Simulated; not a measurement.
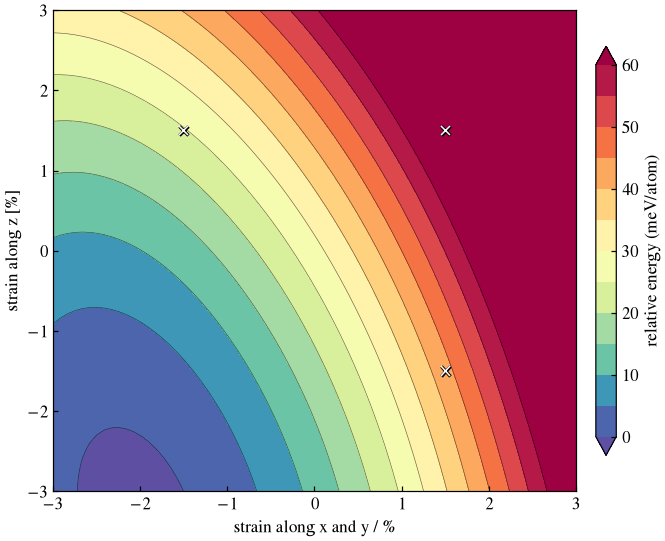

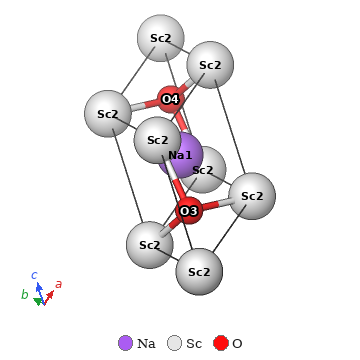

Energy landscape of NaScO₂ (R-3m, No. 166; 4 atoms in the cell). The cell is strained homogeneously, by one strain along x and y and another along z, with fractional coordinates fixed (x along [1 0 0], z along [0 0 1] of the conventional cell). First axis: strain along x and y. Second axis: strain along z. Grid: 5 × 5 points. At 3 points there is no value. Points are written as (first, second). Energies are in meV/atom, from the lowest grid point. The reference cell is the one listed in the database, not relaxed at this level. Method: DFT LDA, scalar-relativistic, plane waves, PAW. Settings: cutoff 420 eV, k-mesh 9×9×9, gaussian smearing 0.05 eV, no spin polarisation.

Drawn: filled contours, crosses at grid points without a value, one colour for all values above the top of the scale. Between grid points the surface is interpolated. The second picture is the reference structure.

Q: Summarise what can be read from the map.

A: The lowest grid point is at (−1.5 %, −3.0 %). It lies at the edge of the scanned range, so the true minimum may lie outside. The highest grid point, (3.0 %, 3.0 %), lies 128 meV/atom above the lowest. The gap on the k-mesh is 3.8 eV at the lowest point and runs from 3.5 to 3.9 eV over the map.

Grid values (meV/atom):

| strain along z ↓, strain along x and y → | −3.0 | −1.5 | 0.0 | 1.5 | 3.0 |
| --- | --- | --- | --- | --- | --- |
| 3.0 | 33 | 40 | 59 | 89 | 128 |
| 1.5 | 19 | – | 42 | – | 108 |
| 0.0 | 9 | 13 | 28 | 55 | 92 |
| −1.5 | 3 | 4 | 18 | – | 78 |
| −3.0 | 1 | 0 | 12 | 35 | 68 |
